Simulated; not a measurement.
## Geometry relaxation, with input and output: CdO (part 1 of 2)

System: CdO (F-43m, 2 atoms in the cell).
Method: DFT PBE, scalar-relativistic, plane waves, PAW, no spin polarisation.

The structure was made by swapping elements on the sites of another compound; it need not be a known phase. It belongs to a series of runs on one base structure; here: Te -> O on all its sites, cell and atoms relaxed. Figures and captions count atoms from 1; the log counts them from 0 in places.

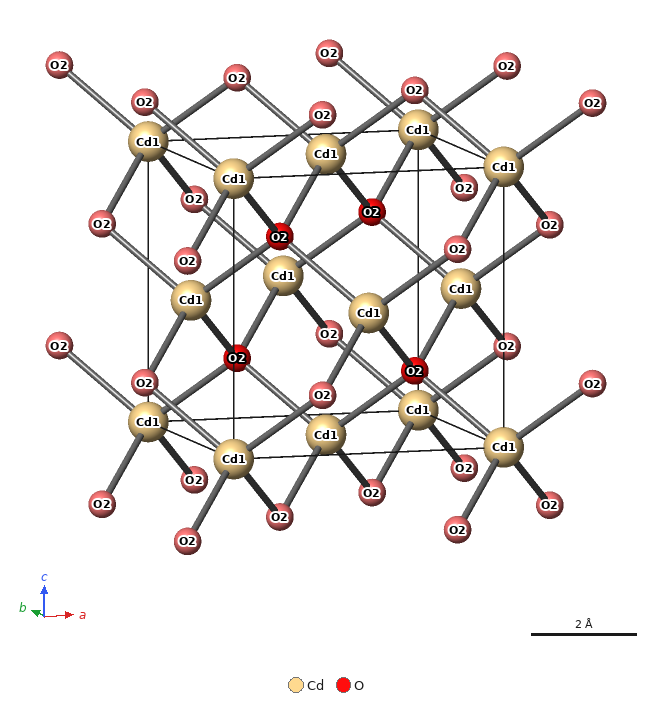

**Figure 1.** The starting structure (ball-and-stick view of the cell 4 times as large as that of the calculation, set on its symmetry axes, seen slightly off an axis; neighbours outside the cell are drawn fainter; atoms are numbered from 1 in the order of the input). Near neighbours in the crystal (not all of them lie inside the picture): Cd has 4 O at 2.36 Å; O has 4 Cd at 2.36 Å.

Input file
```yaml
crystal:
  lattice:
    - [0.0, 2.7217473426, 2.7217473426]
    - [2.7217473426, 0.0, 2.7217473426]
    - [2.7217473426, 2.7217473426, 0.0]
  atoms:
    - { symbol: Cd, position: [0.0, 0.0, 0.0] }
    - { symbol: O, position: [0.25, 0.25, 0.25] }
basis:
  ecutwfc: 420
kpoints:
  mp_grid: { grid: [6, 6, 6] }
hamiltonian:
  xc: pbe
scf:
  occupations: { method: gaussian, width: 0.1 }
output:
  forces: true
  stress: true
  eigenvalues: true
relax:
  adjacent_minimum: "off"
  f_tol: 0.05
  max_steps: 60
  cell: { stress_tol: 0.5 }
```

Command:
```bash
dft run input.yaml --threads 1 --pin off --max-ram 2560MiB --backend cpu --events-out ev --progress --plain --runs-dir out
```

What the program printed
```
Engine: dft, x86_64-unknown-linux-gnu
Pseudopotentials: kind: paw
Pseudopotential: Cd, paw, valence charge 20, recommended cutoff 420 eV (normal), Cd.paw
Pseudopotential: O, paw, valence charge 6, recommended cutoff 420 eV (normal), O.paw
Functional definition: PBE
  parameter kappa = 0.804
  parameter beta = 0.06672455060314922
  exchange = pbe_x(kappa = kappa, mu = beta*pi^2/3)
  correlation = pbe_c(beta = beta)
Crystal: 2 atoms, lattice volume = 40.325 Å³
Basis set: ecut = 420 eV, 749 PW (Γ), exchange–correlation on 54×54×54 points (8 copies of the dense FFT grid, shifted against one another)
Bands: 17, of which v1, the nominal top of the filled ones, is band 13 counted from 1 (12 counted from 0)
Symmetry: 24 space group operations
Space group: F-43m (ITA 216), of the structure as read, at distance tolerance 3.4e-5 Å
k-points: 16 of 216 (time reversal used)
Non-local potential: Cd, projectors of the file, l = 0: 3, l = 1: 2, l = 2: 2, l = 3: 1
Non-local potential: O, projectors of the file, l = 0: 2, l = 1: 2, l = 2: 1
PAW form: soft (Blöchl's): semilocal exchange-correlation on the pseudo side does not see the compensation charge
PAW one-centre angular grid: Cd, 590 points (default); XC on 64 Gauss nodes
PAW one-centre angular grid: O, 110 points (default); XC on 64 Gauss nodes
Initial density: superposition of atomic densities (neutral atoms: chi_scale 0, normalization atom), corrected by the library's trained network
Initial wavefunctions: pseudopotential atomic-orbital guess
Functional: x = pbe(κ = 0.804, μ = 0.2195149727645171), c = pbe(β = 0.06672455060314922)
SCF iter   1: F=—  HF=-8821.153964 eV  |F-HF|=—  |Δ(HF+E_count)|=         —  Δρ=1.54e-3  dr2=7.33e-4  ethr=1.77e-3  ⟨swp⟩=5.8  Hψ=1217  notcnv=0
preconditioner: auto → none  [insulator: Δε(μ)=1.144 eV  Ē_g=13.287 eV  σ=0.100 eV  W_gap=0.74  n_scr=14 (ndim 8)  ℏωp=24.8 eV  f_vac=0.203  D(μ)=0.20/eV (n_scr^D=0)  ε∞_Penn≈4.5]
SCF iter   2: F=—  HF=-8821.154921 eV  |F-HF|=—  |Δ(HF+E_count)|=   9.57e-4  Δρ=1.31e-3  dr2=6.83e-4  ethr=2.82e-6  ⟨swp⟩=2.0  Hψ=545  notcnv=0
SCF iter   3: F=—  HF=-8821.154810 eV  |F-HF|=—  |Δ(HF+E_count)|=   1.11e-4  Δρ=3.82e-4  dr2=2.96e-5  ethr=2.63e-6  ⟨swp⟩=2.0  Hψ=380  notcnv=0
SCF iter   4: F=—  HF=-8821.154887 eV  |F-HF|=—  |Δ(HF+E_count)|=   7.73e-5  Δρ=1.30e-4  dr2=5.45e-6  ethr=1.14e-7  ⟨swp⟩=2.0  Hψ=417  notcnv=0
SCF iter   5: F=—  HF=-8821.154889 eV  |F-HF|=—  |Δ(HF+E_count)|=   1.58e-6  Δρ=5.65e-5  dr2=9.27e-7  ethr=2.09e-8  ⟨swp⟩=2.6  Hψ=411  notcnv=0
SCF iter   6: F=-8821.154889 eV  HF=-8821.154889 eV  |F-HF|=1.79e-8  |Δ(HF+E_count)|=   1.30e-7  Δρ=7.80e-6  dr2=1.51e-8  ethr=3.85e-10  ⟨swp⟩=3.0  Hψ=955  notcnv=0
SCF 1 converged in 6 iterations: F = -8821.154889 eV  dr2 = 1.51e-8
  greatest PAW one-centre occupation: 1.000 electrons in one spin orbital (limit 2), on the Cd atom at site 0 (counted from 0), in its partial waves of l = 0
relax step   1: F+E_penalty+E_count = -8821.15488915 eV  Δ(F+E_penalty+E_count) = +0.000e0 eV  max|allowed force component| = 8.211e-17 eV/Å  Δτ_max = 0.0000 Å  P = -10.728 GPa  Ω = 40.325 Å³  (6 SCF iters, dr2 threshold 1.00e-7 eV, accepted)
Crystal: 2 atoms, lattice volume = 34.710 Å³
Basis set: ecut = 420 eV, 645 PW (Γ), exchange–correlation on 54×54×54 points (8 copies of the dense FFT grid, shifted against one another)
Initial density: handed on by an earlier stage of this run
Initial wavefunctions: those handed on with the density
iter 1 solved again at ethr=7.95e-5 eV; its pass at ethr=3.10e-3 eV (dr2=2.07e-2 eV) is discarded
SCF iter   1: F=—  HF=-8821.417367 eV  |F-HF|=—  |Δ(HF+E_count)|=         —  Δρ=7.03e-3  dr2=1.93e-2  ethr=7.95e-5  ⟨swp⟩=1.0  Hψ=1600  notcnv=0
preconditioner: auto → none  [insulator: Δε(μ)=1.283 eV  Ē_g=14.217 eV  σ=0.100 eV  W_gap=0.70  n_scr=14 (ndim 8)  ℏωp=26.7 eV  f_vac=0.130  D(μ)=0.17/eV (n_scr^D=0)  ε∞_Penn≈4.5]
SCF iter   2: F=—  HF=-8821.412290 eV  |F-HF|=—  |Δ(HF+E_count)|=   5.08e-3  Δρ=4.05e-3  dr2=2.29e-3  ethr=7.44e-5  ⟨swp⟩=2.0  Hψ=410  notcnv=0
SCF iter   3: F=—  HF=-8821.412102 eV  |F-HF|=—  |Δ(HF+E_count)|=   1.88e-4  Δρ=1.53e-3  dr2=5.71e-4  ethr=8.79e-6  ⟨swp⟩=2.2  Hψ=443  notcnv=0
SCF iter   4: F=—  HF=-8821.412268 eV  |F-HF|=—  |Δ(HF+E_count)|=   1.66e-4  Δρ=1.37e-3  dr2=5.66e-4  ethr=2.20e-6  ⟨swp⟩=2.0  Hψ=417  notcnv=0
SCF iter   5: F=—  HF=-8821.412140 eV  |F-HF|=—  |Δ(HF+E_count)|=   1.28e-4  Δρ=1.35e-4  dr2=4.10e-6  ethr=2.18e-6  ⟨swp⟩=2.1  Hψ=322  notcnv=0
SCF iter   6: F=—  HF=-8821.412137 eV  |F-HF|=—  |Δ(HF+E_count)|=   2.91e-6  Δρ=1.63e-5  dr2=4.73e-8  ethr=7.69e-10  ⟨swp⟩=3.9  Hψ=1284  notcnv=0
SCF iter   7: F=-8821.412137 eV  HF=-8821.412137 eV  |F-HF|=3.49e-9  |Δ(HF+E_count)|=   2.70e-8  Δρ=3.80e-6  dr2=1.76e-9  ethr=1.82e-10  ⟨swp⟩=2.0  Hψ=880  notcnv=0
SCF 2 converged in 7 iterations: F = -8821.412137 eV  dr2 = 1.76e-9
relax step   2: F+E_penalty+E_count = -8821.41213731 eV  Δ(F+E_penalty+E_count) = -2.572e-1 eV  max|allowed force component| = 7.806e-18 eV/Å  Δτ_max = 0.0000 Å  P = -1.875 GPa  Ω = 34.710 Å³  energy of the carried Pulay correction = +1.340e-2 eV  (7 SCF iters, dr2 threshold 2.00e-7 eV, accepted)
Crystal: 2 atoms, lattice volume = 33.717 Å³
iter 1 solved again at ethr=3.59e-6 eV; its pass at ethr=3.10e-3 eV (dr2=9.34e-4 eV) is discarded
SCF iter   1: F=—  HF=-8821.418715 eV  |F-HF|=—  |Δ(HF+E_count)|=         —  Δρ=1.59e-3  dr2=8.87e-4  ethr=3.59e-6  ⟨swp⟩=1.2  Hψ=1574  notcnv=0
preconditioner: auto → none  [insulator: Δε(μ)=1.284 eV  Ē_g=14.331 eV  σ=0.100 eV  W_gap=0.69  n_scr=14 (ndim 8)  ℏωp=27.1 eV  f_vac=0.140  D(μ)=0.17/eV (n_scr^D=0)  ε∞_Penn≈4.6]
SCF iter   2: F=—  HF=-8821.418536 eV  |F-HF|=—  |Δ(HF+E_count)|=   1.79e-4  Δρ=9.32e-4  dr2=1.73e-4  ethr=3.41e-6  ⟨swp⟩=2.0  Hψ=417  notcnv=0
SCF iter   3: F=—  HF=-8821.418556 eV  |F-HF|=—  |Δ(HF+E_count)|=   2.01e-5  Δρ=5.29e-4  dr2=7.10e-5  ethr=6.66e-7  ⟨swp⟩=2.0  Hψ=411  notcnv=0
SCF iter   4: F=—  HF=-8821.418551 eV  |F-HF|=—  |Δ(HF+E_count)|=   5.21e-6  Δρ=1.51e-4  dr2=9.02e-6  ethr=2.73e-7  ⟨swp⟩=2.2  Hψ=411  notcnv=0
SCF iter   5: F=—  HF=-8821.418551 eV  |F-HF|=—  |Δ(HF+E_count)|=   3.36e-7  Δρ=4.26e-5  dr2=5.17e-7  ethr=3.47e-8  ⟨swp⟩=2.3  Hψ=386  notcnv=0
SCF iter   6: F=-8821.418551 eV  HF=-8821.418551 eV  |F-HF|=2.84e-9  |Δ(HF+E_count)|=   3.17e-7  Δρ=5.86e-6  dr2=9.30e-9  ethr=7.69e-10  ⟨swp⟩=5.0  Hψ=1156  notcnv=0
SCF 3 converged in 6 iterations: F = -8821.418551 eV  dr2 = 9.30e-9
relax step   3: F+E_penalty+E_count = -8821.41855100 eV  Δ(F+E_penalty+E_count) = -6.414e-3 eV  max|allowed force component| = 1.850e-17 eV/Å  Δτ_max = 0.0000 Å  P = +0.709 GPa  Ω = 33.717 Å³  energy of the carried Pulay correction = +1.598e-2 eV  (6 SCF iters, dr2 threshold 2.00e-7 eV, accepted)
Crystal: 2 atoms, lattice volume = 33.975 Å³
iter 1 solved again at ethr=4.89e-7 eV; its pass at ethr=3.10e-3 eV (dr2=1.27e-4 eV) is discarded
SCF iter   1: F=—  HF=-8821.418421 eV  |F-HF|=—  |Δ(HF+E_count)|=         —  Δρ=4.27e-4  dr2=6.29e-5  ethr=4.89e-7  ⟨swp⟩=2.0  Hψ=1579  notcnv=0
preconditioner: auto → none  [insulator: Δε(μ)=1.273 eV  Ē_g=14.265 eV  σ=0.100 eV  W_gap=0.69  n_scr=14 (ndim 8)  ℏωp=27.0 eV  f_vac=0.147  D(μ)=0.17/eV (n_scr^D=0)  ε∞_Penn≈4.6]
SCF iter   2: F=—  HF=-8821.418440 eV  |F-HF|=—  |Δ(HF+E_count)|=   1.93e-5  Δρ=2.54e-4  dr2=1.40e-5  ethr=2.42e-7  ⟨swp⟩=2.0  Hψ=417  notcnv=0
SCF iter   3: F=—  HF=-8821.418439 eV  |F-HF|=—  |Δ(HF+E_count)|=   1.63e-6  Δρ=1.46e-4  dr2=5.42e-6  ethr=5.40e-8  ⟨swp⟩=2.0  Hψ=417  notcnv=0
SCF iter   4: F=—  HF=-8821.418438 eV  |F-HF|=—  |Δ(HF+E_count)|=   4.64e-7  Δρ=4.01e-5  dr2=6.78e-7  ethr=2.09e-8  ⟨swp⟩=2.7  Hψ=387  notcnv=0
SCF iter   5: F=-8821.418438 eV  HF=-8821.418438 eV  |F-HF|=9.33e-9  |Δ(HF+E_count)|=   1.99e-8  Δρ=1.16e-5  dr2=4.89e-8  ethr=7.69e-10  ⟨swp⟩=5.0  Hψ=1149  notcnv=0
SCF 4 converged in 5 iterations: F = -8821.418438 eV  dr2 = 4.89e-8
relax step   4: F+E_penalty+E_count = -8821.41843813 eV  Δ(F+E_penalty+E_count) = +1.129e-4 eV  max|allowed force component| = 5.782e-18 eV/Å  Δτ_max = 0.0000 Å  P = -0.003 GPa  Ω = 33.975 Å³  energy of the carried Pulay correction = +1.531e-2 eV  (5 SCF iters, dr2 threshold 2.00e-7 eV, accepted)
Basis set: ecut = 420 eV, 645 PW (Γ), exchange–correlation on 50×50×50 points (8 copies of the dense FFT grid, shifted against one another)
Initial wavefunctions: pseudopotential atomic-orbital guess (no wavefunctions were taken with the density)
iter 1 solved again at ethr=1.07e-7 eV; its pass at ethr=3.10e-3 eV (dr2=2.78e-5 eV) is discarded
SCF iter   1: F=—  HF=-8821.411202 eV  |F-HF|=—  |Δ(HF+E_count)|=         —  Δρ=7.63e-4  dr2=2.90e-5  ethr=1.07e-7  ⟨swp⟩=3.0  Hψ=1873  notcnv=0
preconditioner: auto → none  [insulator: Δε(μ)=1.274 eV  Ē_g=14.269 eV  σ=0.100 eV  W_gap=0.69  n_scr=14 (ndim 8)  ℏωp=27.0 eV  f_vac=0.148  D(μ)=0.17/eV (n_scr^D=0)  ε∞_Penn≈4.6]
SCF iter   2: F=—  HF=-8821.411297 eV  |F-HF|=—  |Δ(HF+E_count)|=   9.45e-5  Δρ=3.70e-4  dr2=1.68e-5  ethr=1.07e-7  ⟨swp⟩=2.0  Hψ=417  notcnv=0
SCF iter   3: F=—  HF=-8821.411308 eV  |F-HF|=—  |Δ(HF+E_count)|=   1.14e-5  Δρ=2.48e-4  dr2=1.08e-5  ethr=6.46e-8  ⟨swp⟩=2.0  Hψ=417  notcnv=0
SCF iter   4: F=—  HF=-8821.411298 eV  |F-HF|=—  |Δ(HF+E_count)|=   9.46e-6  Δρ=3.38e-5  dr2=1.13e-7  ethr=4.16e-8  ⟨swp⟩=2.0  Hψ=417  notcnv=0
SCF iter   5: F=—  HF=-8821.411319 eV  |F-HF|=—  |Δ(HF+E_count)|=   2.06e-5  Δρ=1.25e-5  dr2=1.44e-8  ethr=4.33e-10  ⟨swp⟩=2.6  Hψ=421  notcnv=0
SCF iter   6: F=-8821.411319 eV  HF=-8821.411319 eV  |F-HF|=3.46e-11  |Δ(HF+E_count)|=   1.79e-8  Δρ=4.07e-7  dr2=1.82e-11  ethr=7.69e-12  ⟨swp⟩=2.1  Hψ=963  notcnv=0
SCF 5 converged in 6 iterations: F = -8821.411319 eV  dr2 = 1.82e-11
relax step   5: F+E_penalty+E_count = -8821.41131909 eV  Δ(F+E_penalty+E_count) = +7.119e-3 eV  max|allowed force component| = 1.330e-17 eV/Å  Δτ_max = 0.0000 Å  P = -0.362 GPa  Ω = 33.975 Å³  stress off target by 3.62e-1 GPa  SCF on the basis re-selected at this cell (its energy is not comparable with the rows above)  (6 SCF iters)
```

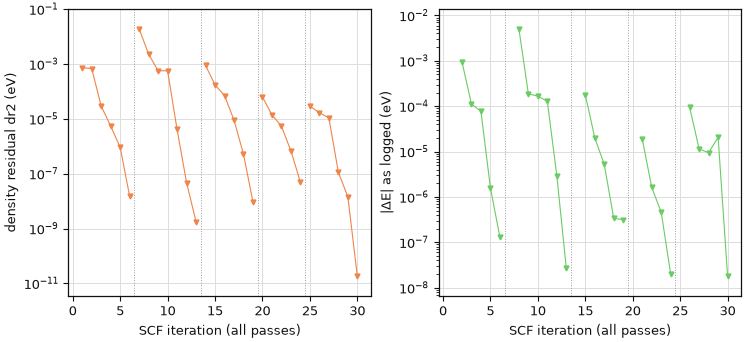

**Figure 2.** Convergence of the self-consistent field: density residual dr2 and size of the energy change against the SCF iteration. The dotted lines part the SCF passes of the relaxation: geometry steps, rejected trials and re-solves on a re-selected basis. The 5 passes take 5 to 7 iterations each, 30 in all.

Time and hardware: the PBE cell relaxation behind this (2 atoms in its input) took 5.4 s of wall time on one thread of Intel Xeon 6975P-C (Granite Rapids), with a peak memory of 0.34 GiB. The host was shared with other jobs. The program was a development build.
